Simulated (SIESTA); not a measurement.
**Mg2ZnO3: 7 runs along one coordinate**

System: Mg2ZnO3 (P-3m1, 6 atoms in the cell).
Method: Kohn-Sham DFT of a periodic cell, PBEsol, PseudoDojo 0.4 standard, converted to PSML, no spin polarisation (SIESTA 5.4.2).

The 7 runs differ only in the geometry, by an even scaling of the cell at fixed fractional positions. The structure derives from a Materials Project entry.

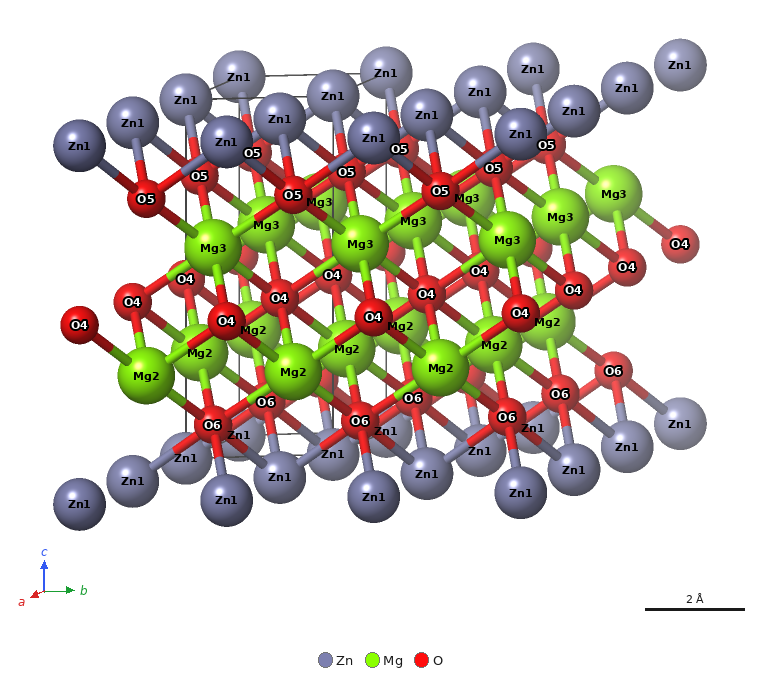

Figure 1. The structure of run 4 (ball-and-stick view of the cell of the calculation, repeated 3 × 3 × 1, seen slightly off an axis; atoms are numbered from 1 in the order of the input). An atom can appear more than once, as a periodic image.

### Input of run 4
```
SystemName                      Mg2ZnO3
SystemLabel                     Mg2ZnO3
NumberOfSpecies                 3
NumberOfAtoms                   6
%block ChemicalSpeciesLabel
  1  30 Zn
  2  12 Mg
  3   8 O
%endblock ChemicalSpeciesLabel

LatticeConstant                 1.0 Ang
%block LatticeVectors
     3.0329985910     0.0000000000     0.0000000000
    -1.5164992955     2.6266538294     0.0000000000
     0.0000000000     0.0000000000     7.4033160000
%endblock LatticeVectors
AtomicCoordinatesFormat         Fractional
%block AtomicCoordinatesAndAtomicSpecies
     0.0000000000     0.0000000000     0.0000000000  1  Zn
     0.6666666667     0.3333333333     0.3342000000  2  Mg
     0.3333333333     0.6666666667     0.6658000000  2  Mg
     0.0000000000     0.0000000000     0.5000000000  3  O
     0.6666666667     0.3333333333     0.8273810000  3  O
     0.3333333333     0.6666666667     0.1726190000  3  O
%endblock AtomicCoordinatesAndAtomicSpecies

%block kgrid.MonkhorstPack
   10   0   0  0.0
    0  10   0  0.0
    0   0   4  0.0
%endblock kgrid.MonkhorstPack
XC.Functional                   GGA
XC.Authors                      PBEsol
PAO.BasisSize                   DZP
PAO.EnergyShift                 0.003 Ry
Mesh.Cutoff                     800 Ry
OccupationFunction              FD
ElectronicTemperature           0.05 eV
MaxSCFIterations                120
SCF.MustConverge                false
SCF.Mixer.Method                Pulay
SCF.Mixer.Weight                0.25
SCF.Mixer.History               8
SCF.DM.Tolerance                5.0e-05
SCF.H.Tolerance                 1.0e-03 eV
WriteForces                     true
Charge.Mulliken                 end
Charge.Hirshfeld                end
Charge.Voronoi                  end
SaveRho                         true
SaveElectrostaticPotential      true
%block PAO.Basis
  Zn 5
  n=3 0 2
    2.276 0.000
  n=4 0 2
    6.317 0.000
  n=3 1 2
    2.537 0.000
  n=4 1 1
    6.317
  n=3 2 2
    4.164 0.000
  Mg 4
  n=2 0 2
    2.604 0.000
  n=3 0 2
    8.229 0.000
  n=2 1 2
    2.943 0.000
  n=3 1 1
    8.229
%endblock PAO.Basis
```

Command:
```bash
siesta Mg2ZnO3.fdf > Mg2ZnO3.out 2>&1
```

Run 3 has the same physical settings and fractional positions; its lattice vectors (Å) are:
```
   3.012642    0.000000    0.000000
  -1.506321    2.609025    0.000000
   0.000000    0.000000    7.353628
```

### Results, with one run withheld

| run | volume per atom (Å³) | free energy per atom, from the lowest run given (meV) | pressure (GPa) | gap on the mesh (eV) |
| --- | --- | --- | --- | --- |
| 1 | 9.240 | 5.99 | 6.93 | 3.26 |
| 2 | 9.437 | 0.00 | 2.98 | 3.10 |
| 3 | 9.633 | ? | ? | ? |
| 4 | 9.830 | 0.88 | −3.54 | 2.82 |
| 5 | 10.027 | 7.12 | −6.51 | 2.69 |
| 6 | 10.223 | 16.72 | −9.08 | 2.56 |
| 7 | 10.420 | 29.25 | −11.24 | 2.44 |

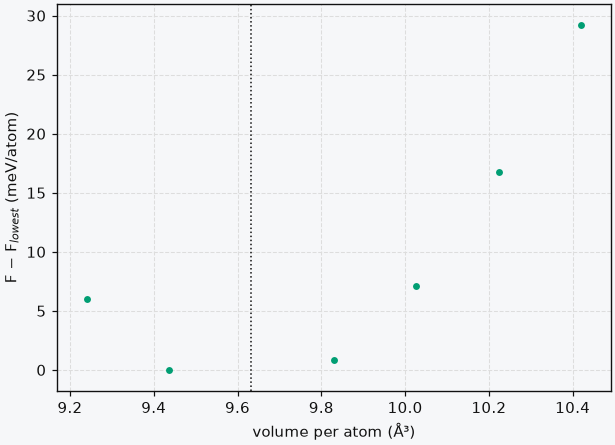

Figure 2. Free energy per atom of the runs given; the dotted line marks run 3.

What should run 3 give?

A cubic polynomial in V^(−2/3) (the Birch–Murnaghan form), fitted to the 6 runs given, misses them by at most 0.06 meV per atom. With x = V^(−2/3) − 0.21765 Å⁻², it reads F = 1.3482 − 1642 x + 2.2714e+05 x² − 1.318e+05 x³ (meV per atom). At run 3 it gives −1.59 meV per atom, and the run itself gives −1.53. The slope of the fit gives a pressure −dF/dV of −0.44 GPa there, and the run prints −0.40 GPa. The fit has its minimum at 9.607 Å³ per atom, where V d²F/dV² gives 164 GPa. Cell shape and fractional positions are held, so this is the stiffness under even scaling; the relaxed bulk modulus wasn't computed. The gap on the mesh goes, without turning, from 3.26 eV in run 1 to 2.44 eV in run 7; run 3 has 2.96 eV. These are gaps of this functional on this mesh, which can miss the band edges; they aren't the measured gap.

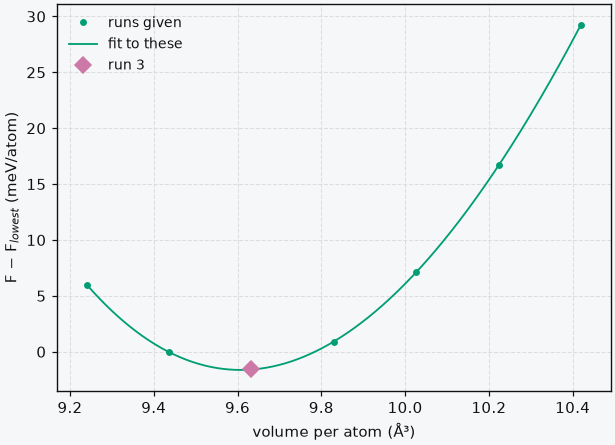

Figure 3. The fit and the withheld run.

### Some lines of the output (run 3)
```
[...]
outcell: Cell volume (Ang**3)        :     57.7999
stepf: Fermi-Dirac step function
siesta: Etot    =    -10240.809728
siesta: FreeEng =    -10240.839405
        iscf     Eharris(eV)        E_KS(eV)     FreeEng(eV)     dDmax    Ef(eV) dHmax(eV)
siesta: E_KS(eV) =           -10263.5787
siesta: E_KS - E_eggbox =    -10263.5787
siesta: Etot    =    -10263.578693
siesta: FreeEng =    -10263.578693
siesta:         Fermi =      -5.366005
siesta: Cell volume =         57.799943 Ang**3
    Orbital volume contribution        =           3.462363 eV
```

Notes: Points of doubt noted for this run: mulliken charges of long orbitals; valence orbitals made in semicore potential. With a small basis of atomic orbitals these values can differ much from converged plane-wave results.

Timing: 7 timed runs behind this (PBEsol single point; inputs of 6 atoms) needed 68 to 78 s of wall time each (median 73 s), on one thread of Arm Neoverse V2. The hosts were shared, so the times are rough.
